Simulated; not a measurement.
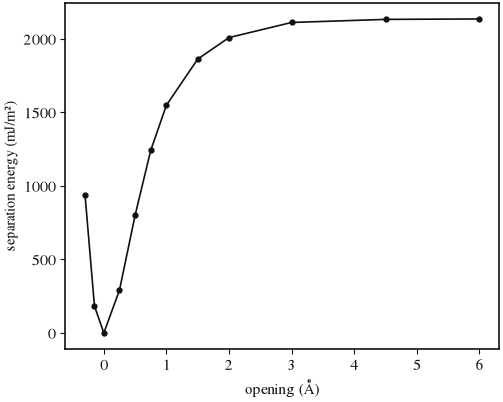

The plot gives the computed separation energy against opening for Si₂Ni, space group Fm-3m (No. 225).

Structure:
```xyz
9
Lattice="2.7234 -2.7234 0.0000 2.7234 0.0000 -2.7234 5.4468 5.4468 5.4468" Properties=species:S:1:pos:R:3 pbc="T T T"
Si    5.9008    0.4540    0.4540
Si    3.1774   -2.2694    0.4540
Si    5.9008    3.1774    3.1774
Si    8.6242    3.1774    3.1774
Si    8.6242    0.4540    0.4540
Si    3.1774    0.4540    0.4540
Ni    4.5391    4.5391    4.5391
Ni    4.5391    1.8157    1.8157
Ni    4.5391   -0.9077   -0.9077
```

How it was computed, with an electronic-structure code: rigid opening of a crystal across a plane by lengthening cell vector c along the normal, one cut a cell, unrelaxed, by plane-wave density functional theory with PAW datasets, free energies less that of the undisturbed cell; scalar-relativistic. Level: PBE, no spin polarisation.

- wave cutoff: 420 eV
- k mesh: 14×14×5
- occupations: Gaussian
- smearing width: 0.15 eV
- k shift: (0, 0, 0) (mesh steps)
- start: relaxed
- height of the cut: 0 (fraction of cell vector c)

From this curve and the settings, what does the calculation give for the traction at the same points?

The traction goes from −77.57 GPa at opening −0.30 Å to 0.01 GPa at 6.00 Å, not monotonically, with a high of 20.04 GPa at 0.50 Å.

| opening (Å) | traction (GPa) |
| --- | --- |
| −0.30 | −77.57 |
| −0.15 | −27.55 |
| 0.00 | 0.21 |
| 0.25 | 18.92 |
| 0.50 | 20.04 |
| 0.75 | 14.96 |
| 1.00 | 9.70 |
| 1.50 | 4.01 |
| 2.00 | 2.06 |
| 3.00 | 0.38 |
| 4.50 | 0.04 |
| 6.00 | 0.01 |

Note: no spin polarisation, a magnetic state may lie lower.

Run times: 12 of the runs behind this (PBE single point; inputs of 9 atoms) took 22 to 53 s of wall time each (median 29 s), on 2 threads of Arm Neoverse V1. Launch command: `dft run input.yaml --threads 2 --pin off --max-ram 5120MiB --backend cpu --events-out ev --progress --plain --runs-dir out`. The hosts were shared with other jobs. The program was a development build.
